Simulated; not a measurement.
Cu₁₂Cl: geometry relaxation (part 2 of 2)

Continued. System: Cu₁₂Cl (slab, 13 atoms in the cell). Method: DFT PBE, scalar-relativistic, plane waves, PAW, PAW set soft_1, no spin polarisation; cutoff 420 eV, 5×5×1 k-mesh, Gaussian smearing of 0.1 eV. The structure derives from an entry of the Crystallography Open Database. The input holds or restrains some coordinates.

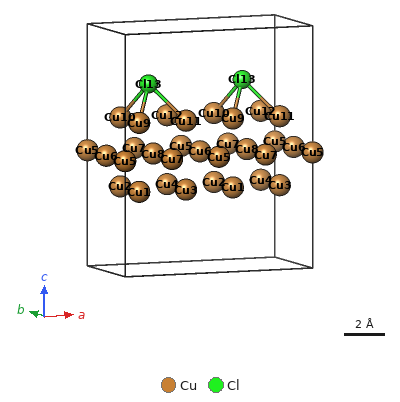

Fig. 1: The geometry at step 2 of the log (ball-and-stick view of the 2 × 1 repeat of the cell, with the vacuum cut short, seen slightly off an axis; atoms are numbered from 1 in the order of the input).

Output, continued:
```
  k-point 0: bands = ["-111.0981", "-111.0845", "-111.0842", "-111.0734", "-110.8200", "-110.6394", "-110.6226", "-110.6224", "-110.6221", "-110.6214", "-110.6132", "-110.5850", "-68.4979", "-68.4942", "-68.4912", "-68.4870", "-68.4669", "-68.4596", "-68.4580", "-68.4392", "-68.4358", "-68.4357", "-68.4265", "-68.4248", "-68.2287", "-68.2059", "-68.1735", "-68.0609", "-68.0587", "-68.0584", "-68.0548", "-68.0437", "-68.0413", "-68.0150", "-68.0148", "-68.0042", "-68.0018", "-67.9917", "-67.9883", "-67.9873", "-67.9869", "-67.9861", "-67.9695", "-67.9686", "-67.9591", "-67.9580", "-67.9575", "-67.9176", "-13.8550", "-6.9272", "-4.5134", "-3.4044", "-3.3772", "-3.3416", "-3.1904", "-3.1590", "-3.0528", "-2.8382", "-2.7722", "-2.7461", "-2.6156", "-2.5278", "-2.5234", "-2.3537", "-2.1151", "-2.0484", "-1.9001", "-1.8210", "-1.6306", "-1.6289", "-1.4761", "-1.4463", "-1.4162", "-1.3407", "-1.3344", "-1.3172", "-1.3091", "-1.2583", "-1.2489", "-1.2306", "-1.2262", "-1.2119", "-1.2029", "-1.1826", "-1.1810", "-0.7526", "-0.6382", "-0.6315", "-0.6036", "-0.5905", "-0.5407", "-0.4032", "-0.3970", "-0.3709", "-0.3051", "-0.2512", "-0.2492", "-0.2317", "-0.2023", "-0.1953", "-0.1077", "-0.0803", "-0.0328", "-0.0182", "-0.0025", "0.0193", "0.0290", "0.0620", "0.0732", "0.0811", "0.0948", "0.1659", "0.3604", "0.4121", "0.9704", "1.3130", "1.3192", "1.4430", "1.4434", "1.5005", "2.2179", "3.5454", "4.3066", "4.3162", "4.6154", "4.7538", "5.8318", "5.9697", "6.3237", "6.8897", "7.4692", "7.4789", "7.5307", "7.7982", "8.3289", "8.9007", "9.1344", "9.2245", "9.2958", "9.5999", "9.6464"]
  k-point 1: bands = ["-111.0980", "-111.0845", "-111.0842", "-111.0736", "-110.8200", "-110.6393", "-110.6225", "-110.6224", "-110.6220", "-110.6214", "-110.6134", "-110.5850", "-68.4962", "-68.4917", "-68.4894", "-68.4839", "-68.4663", "-68.4595", "-68.4581", "-68.4422", "-68.4377", "-68.4358", "-68.4302", "-68.4258", "-68.2282", "-68.2053", "-68.1734", "-68.0594", "-68.0583", "-68.0551", "-68.0515", "-68.0429", "-68.0373", "-68.0161", "-68.0149", "-68.0080", "-68.0028", "-67.9952", "-67.9899", "-67.9888", "-67.9883", "-67.9865", "-67.9693", "-67.9687", "-67.9592", "-67.9580", "-67.9576", "-67.9176", "-13.8515", "-6.6993", "-4.3492", "-3.9567", "-3.3237", "-3.2185", "-3.1209", "-3.0860", "-2.9768", "-2.7809", "-2.7143", "-2.6746", "-2.5602", "-2.5177", "-2.4638", "-2.3099", "-2.1522", "-2.0769", "-1.8830", "-1.8020", "-1.7482", "-1.6700", "-1.5905", "-1.5680", "-1.4443", "-1.4062", "-1.3807", "-1.3034", "-1.2626", "-1.2495", "-1.2415", "-1.2150", "-1.1929", "-1.1810", "-1.1694", "-1.1574", "-1.0092", "-0.8253", "-0.6940", "-0.6796", "-0.6638", "-0.5990", "-0.5672", "-0.4725", "-0.3880", "-0.3791", "-0.3357", "-0.3188", "-0.3077", "-0.2813", "-0.2766", "-0.2301", "-0.2018", "-0.1595", "-0.1281", "-0.0923", "-0.0622", "-0.0300", "-0.0243", "0.0175", "0.0225", "0.0279", "0.1086", "0.1350", "0.2202", "0.2565", "0.3003", "0.9482", "1.4224", "1.5372", "1.7865", "2.3807", "3.2243", "3.6737", "3.7678", "4.0308", "4.7818", "5.1003", "5.9332", "6.1876", "6.2892", "6.4891", "6.7141", "7.2104", "7.7004", "7.9418", "8.4357", "9.0187", "9.1657", "9.4387", "9.6768", "9.7594", "9.9710"]
  k-point 2: bands = ["-111.0978", "-111.0847", "-111.0839", "-111.0738", "-110.8200", "-110.6391", "-110.6225", "-110.6224", "-110.6220", "-110.6212", "-110.6137", "-110.5851", "-68.4946", "-68.4916", "-68.4796", "-68.4755", "-68.4645", "-68.4599", "-68.4580", "-68.4534", "-68.4404", "-68.4381", "-68.4350", "-68.4263", "-68.2275", "-68.2042", "-68.1731", "-68.0587", "-68.0579", "-68.0486", "-68.0434", "-68.0404", "-68.0247", "-68.0192", "-68.0182", "-68.0148", "-68.0083", "-68.0020", "-67.9961", "-67.9895", "-67.9882", "-67.9866", "-67.9692", "-67.9686", "-67.9594", "-67.9580", "-67.9579", "-67.9178", "-13.8458", "-6.0396", "-5.0425", "-3.9337", "-3.4615", "-2.9778", "-2.8764", "-2.8584", "-2.7524", "-2.6644", "-2.6464", "-2.6173", "-2.5596", "-2.4077", "-2.3797", "-2.3015", "-2.2635", "-2.1651", "-2.0388", "-1.9241", "-1.7837", "-1.7439", "-1.6915", "-1.5654", "-1.4724", "-1.3843", "-1.3655", "-1.3081", "-1.2708", "-1.2290", "-1.1840", "-1.1638", "-1.1559", "-1.1523", "-1.1054", "-0.9559", "-0.9266", "-0.9006", "-0.8958", "-0.8752", "-0.8491", "-0.7593", "-0.6669", "-0.5714", "-0.5496", "-0.4936", "-0.4840", "-0.4714", "-0.4378", "-0.4041", "-0.3516", "-0.3463", "-0.3005", "-0.2784", "-0.2713", "-0.2469", "-0.2131", "-0.1561", "-0.0980", "-0.0540", "-0.0181", "0.0622", "0.0707", "0.1128", "0.1198", "0.1750", "0.2287", "0.6639", "2.0199", "2.0974", "2.4335", "2.8084", "2.8713", "3.2299", "3.5823", "4.6555", "4.9399", "5.1923", "5.6282", "6.1881", "6.6071", "6.8248", "6.9488", "7.5065", "7.9924", "8.0895", "8.2322", "8.5554", "8.6546", "9.1673", "9.3924", "9.6139", "9.7370"]
  k-point 8: bands = ["-111.0975", "-111.0843", "-111.0842", "-111.0743", "-110.8200", "-110.6389", "-110.6224", "-110.6224", "-110.6215", "-110.6214", "-110.6143", "-110.5852", "-68.4827", "-68.4777", "-68.4776", "-68.4730", "-68.4629", "-68.4594", "-68.4592", "-68.4547", "-68.4513", "-68.4403", "-68.4401", "-68.4380", "-68.2262", "-68.2026", "-68.1728", "-68.0487", "-68.0485", "-68.0447", "-68.0377", "-68.0268", "-68.0245", "-68.0190", "-68.0182", "-68.0179", "-68.0178", "-68.0096", "-68.0055", "-67.9965", "-67.9961", "-67.9880", "-67.9689", "-67.9688", "-67.9597", "-67.9581", "-67.9580", "-67.9180", "-13.8374", "-5.2011", "-4.3118", "-4.2970", "-3.6621", "-3.4198", "-3.0196", "-2.9491", "-2.5625", "-2.5050", "-2.4139", "-2.3890", "-2.2921", "-2.2057", "-2.1730", "-2.1711", "-2.1468", "-2.1055", "-1.9986", "-1.9714", "-1.9324", "-1.9189", "-1.8908", "-1.7091", "-1.5552", "-1.4965", "-1.4235", "-1.4084", "-1.3969", "-1.3553", "-1.3099", "-1.1848", "-1.0807", "-1.0408", "-0.9609", "-0.9284", "-0.9098", "-0.9074", "-0.8345", "-0.8045", "-0.7765", "-0.7391", "-0.7082", "-0.6951", "-0.6595", "-0.6421", "-0.6110", "-0.5639", "-0.5390", "-0.5054", "-0.4824", "-0.4636", "-0.4415", "-0.4201", "-0.3937", "-0.3667", "-0.3467", "-0.3058", "-0.3004", "-0.2875", "-0.1643", "-0.0333", "0.0004", "0.0221", "0.0419", "0.0839", "0.1026", "0.3990", "0.6801", "1.2057", "1.3747", "2.1518", "3.1732", "4.1417", "4.2636", "5.3457", "5.9059", "6.9943", "7.0902", "7.2804", "7.3205", "7.4974", "7.8333", "8.2093", "8.6262", "8.7729", "8.9837", "9.0679", "9.1879", "9.5767", "9.6948", "9.8173", "9.9864"]
--- Relaxed structure (3 steps of the walk, 3 accepted, 0 SCFs on fresh bases) ---
  F+E_penalty+E_count = -80578.53639410 eV   max|allowed force component| = 6.752e-4 eV/Å
  atoms:
    - { symbol: Cu, position: [0.25, 0.25, 0.21021728070000004] }
    - { symbol: Cu, position: [0.25, 0.7500000000000001, 0.21021728070000004] }
    - { symbol: Cu, position: [0.7500000000000001, 0.25, 0.21021728070000004] }
    - { symbol: Cu, position: [0.7500000000000001, 0.7500000000000001, 0.21021728070000004] }
    - { symbol: Cu, position: [0.0, 0.0, 0.3029241254] }
    - { symbol: Cu, position: [0.0, 0.5, 0.3029241254] }
    - { symbol: Cu, position: [0.5, 0.0, 0.3029241254] }
    - { symbol: Cu, position: [0.5, 0.5, 0.3029241254] }
    - { symbol: Cu, position: [0.25, 0.25, 0.3956253179] }
    - { symbol: Cu, position: [0.25, 0.7500000000000001, 0.3956253179] }
    - { symbol: Cu, position: [0.7500000000000001, 0.25, 0.3956253179] }
    - { symbol: Cu, position: [0.7500000000000001, 0.7500000000000001, 0.3956253179] }
    - { symbol: Cl, position: [0.4166666667000001, 0.4166666667000001, 0.4942931746395788] }
```

Trajectory as extended XYZ (Å, eV, eV/Å), 3 frames, from step=1 to step=3:
```
13
Lattice="5.1320 0.0000 0.0000 0.0000 5.1320 0.0000 0.0000 0.0000 19.0279" Properties=species:S:1:pos:R:3:forces:R:3 step=1 energy=-80578.53415
Cu    1.2830    1.2830    4.0000    0.0339   0.0339  -0.0300
Cu    1.2830    3.8490    4.0000    0.0256  -0.0347  -0.0463
Cu    3.8490    1.2830    4.0000   -0.0347   0.0256  -0.0463
Cu    3.8490    3.8490    4.0000   -0.0261  -0.0261  -0.0676
Cu    0.0000    0.0000    5.7640    0.0832   0.0832   0.2102
Cu    0.0000    2.5660    5.7640   -0.0551  -0.0630  -0.0762
Cu    2.5660    0.0000    5.7640   -0.0630  -0.0551  -0.0762
Cu    2.5660    2.5660    5.7640    0.0510   0.0510  -0.2976
Cu    1.2830    1.2830    7.5279   -0.3693  -0.3693  -0.0515
Cu    1.2830    3.8490    7.5279   -0.0490  -0.0028   0.1994
Cu    3.8490    1.2830    7.5279   -0.0028  -0.0490   0.1994
Cu    3.8490    3.8490    7.5279    0.0939   0.0939  -0.0913
Cl    2.1383    2.1383    9.3798    0.3125   0.3125   0.1758
13
Lattice="5.1320 0.0000 0.0000 0.0000 5.1320 0.0000 0.0000 0.0000 19.0279" Properties=species:S:1:pos:R:3:forces:R:3 step=2 energy=-80578.53571
Cu    1.2830    1.2830    4.0000    0.0337   0.0337  -0.0304
Cu    1.2830    3.8490    4.0000    0.0256  -0.0345  -0.0464
Cu    3.8490    1.2830    4.0000   -0.0345   0.0256  -0.0464
Cu    3.8490    3.8490    4.0000   -0.0261  -0.0261  -0.0668
Cu    0.0000    0.0000    5.7640    0.0826   0.0826   0.2088
Cu    0.0000    2.5660    5.7640   -0.0540  -0.0629  -0.0744
Cu    2.5660    0.0000    5.7640   -0.0629  -0.0540  -0.0744
Cu    2.5660    2.5660    5.7640    0.0498   0.0498  -0.2919
Cu    1.2830    1.2830    7.5279   -0.3401  -0.3401   0.0016
Cu    1.2830    3.8490    7.5279   -0.0461  -0.0079   0.2056
Cu    3.8490    1.2830    7.5279   -0.0079  -0.0461   0.2056
Cu    3.8490    3.8490    7.5279    0.0912   0.0912  -0.0872
Cl    2.1383    2.1383    9.3912    0.2887   0.2887   0.0971
13
Lattice="5.1320 0.0000 0.0000 0.0000 5.1320 0.0000 0.0000 0.0000 19.0279" Properties=species:S:1:pos:R:3:forces:R:3 step=3 energy=-80578.53639
Cu    1.2830    1.2830    4.0000    0.0336   0.0336  -0.0304
Cu    1.2830    3.8490    4.0000    0.0256  -0.0344  -0.0462
Cu    3.8490    1.2830    4.0000   -0.0344   0.0256  -0.0462
Cu    3.8490    3.8490    4.0000   -0.0261  -0.0261  -0.0658
Cu    0.0000    0.0000    5.7640    0.0817   0.0817   0.2070
Cu    0.0000    2.5660    5.7640   -0.0526  -0.0626  -0.0724
Cu    2.5660    0.0000    5.7640   -0.0626  -0.0526  -0.0724
Cu    2.5660    2.5660    5.7640    0.0485   0.0485  -0.2851
Cu    1.2830    1.2830    7.5279   -0.3053  -0.3053   0.0652
Cu    1.2830    3.8490    7.5279   -0.0423  -0.0145   0.2138
Cu    3.8490    1.2830    7.5279   -0.0145  -0.0423   0.2138
Cu    3.8490    3.8490    7.5279    0.0876   0.0876  -0.0822
Cl    2.1383    2.1383    9.4054    0.2608   0.2608   0.0007
```

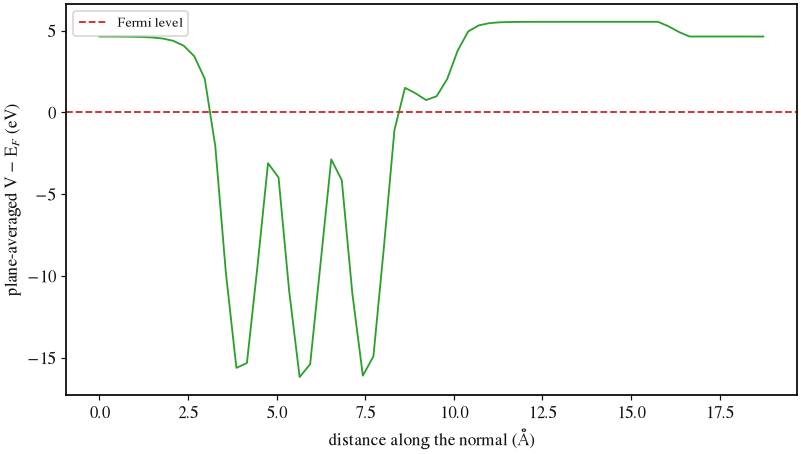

Fig. 2: Plane average of the electrostatic potential energy of an electron across the cell, from the Fermi level. The vacuum level lies 5.54 eV above the Fermi level on the upper side and 4.64 eV on the lower.

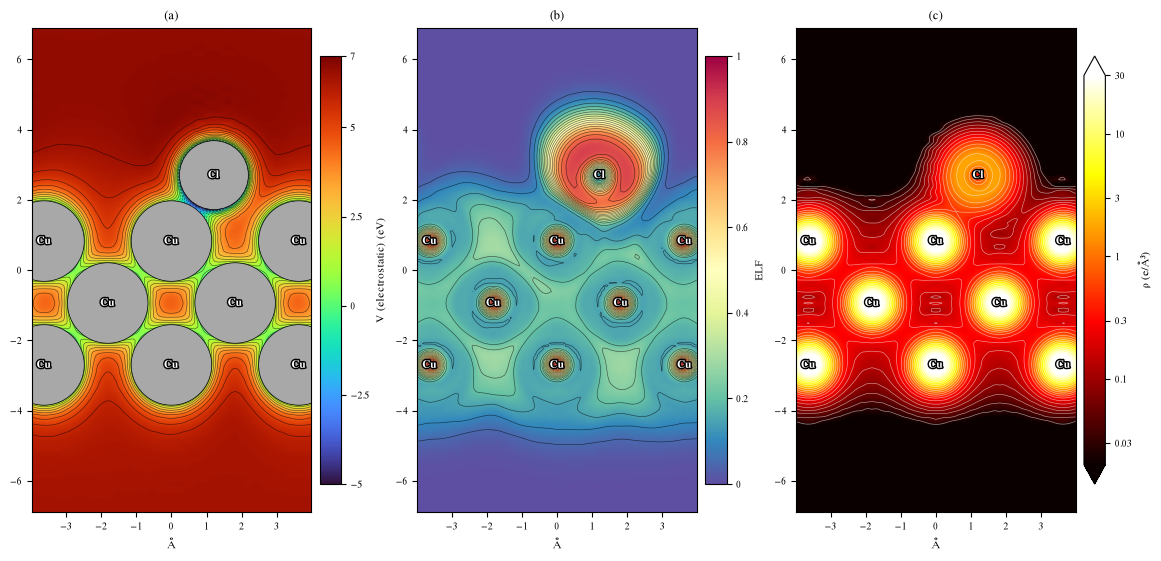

Fig. 3: (a) electrostatic potential (local pseudopotential plus Hartree) felt by an electron; (b) ELF; (c) valence pseudo-density on the (11̄0) plane of the calculation cell, a cut from vacuum to vacuum. Grey discs, where drawn, cover atomic cores. Cu–Cl (2.23 Å): ρ at the midpoint is about 0.58 e/Å³; the ELF is about 0.40 at the midpoint (a polar contact without a shared pair, in a metal). The density dies away to nearly zero in the vacuum. The strong features right at Cu lie inside the PAW spheres (semicore, d or f shells) and say nothing about bonding. The plotted fields are those of the smooth pseudo-waves, so they aren't physical inside the PAW spheres.

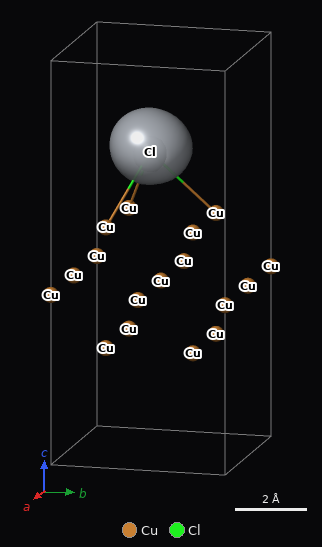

Fig. 4: Isosurface of the electron localisation function at 0.75 (grey), seen slightly off an axis. Only the valence region is drawn (cores and ρ < 0.01 e/Å³ removed). Sticks mark near contacts. Along the contacts the grid gives the following. Cu–Cl (2.23 Å): the ELF is about 0.40 at the midpoint (no shared pair; the contact is polar).

This output came from the following input.

The input:
```yaml
crystal:
  lattice:
    - [5.1319544654, 0.0, 0.0]
    - [0.0, 5.1319544654, 0.0]
    - [0.0, 0.0, 19.027931415]
  atoms:
    - { symbol: Cu, position: [0.25, 0.25, 0.2102172807] }
    - { symbol: Cu, position: [0.25, 0.75, 0.2102172807] }
    - { symbol: Cu, position: [0.75, 0.25, 0.2102172807] }
    - { symbol: Cu, position: [0.75, 0.75, 0.2102172807] }
    - { symbol: Cu, position: [0.0, 0.0, 0.3029241254] }
    - { symbol: Cu, position: [0.0, 0.5, 0.3029241254] }
    - { symbol: Cu, position: [0.5, 0.0, 0.3029241254] }
    - { symbol: Cu, position: [0.5, 0.5, 0.3029241254] }
    - { symbol: Cu, position: [0.25, 0.25, 0.3956253179] }
    - { symbol: Cu, position: [0.25, 0.75, 0.3956253179] }
    - { symbol: Cu, position: [0.75, 0.25, 0.3956253179] }
    - { symbol: Cu, position: [0.75, 0.75, 0.3956253179] }
    - { symbol: Cl, position: [0.4166666667, 0.4166666667, 0.4929499659] }
basis:
  ecutwfc: 420
kpoints:
  mp_grid: { grid: [5, 5, 1] }
hamiltonian:
  xc: pbe
  pseudopotentials: { kind: paw, paw: { folder: soft_1 } }
scf:
  occupations: { method: gaussian, width: 0.1 }
output:
  forces: true
  eigenvalues: true
  write_density: true
  write_potential: true
  elf: true
  volumetric_format: npy
relax:
  adjacent_minimum: "off"
  f_tol: 0.025
  max_steps: 16
  constraints:
    - { sites: [0, 1, 2, 3, 4, 5, 6, 7, 8, 9, 10, 11] }
    - { sites: [12], fix: xy }
efield:
  axis: 3
  dipole_correction: true
  ramp_width: 0.04
```

Launched with:
```bash
dft run input.yaml --threads 8 --pin off --max-ram 22528MiB --backend cpu --events-out ev --progress --plain --runs-dir out
```

Summary:

```tsv
quantity	value
outcome	converged under the restraints of the input
electrons treated	235
free energy	−80578.5364 eV
work function, top face	5.54 eV
work function, bottom face	4.64 eV
Fermi energy	1.411 eV
gap on the k-point mesh	none (metallic)
final volume	501.14 Å³
work function (upper face)	5.54 eV
largest force (length of the vector) at the end, held atoms and coordinates included	0.437 eV/Å
hardware	8 threads of Arm Neoverse N1, 98 GiB of memory available, shared host
wall time	71 s (CPU time 8.8 min)
peak memory	2.7 GiB
```

Notes:

Warnings of the run: the density in the vacuum is higher than it should be, so vacuum levels may be off; the exchange-correlation potential is rough where the density is thin. The run has no spin polarisation, so a magnetic state may lie lower.
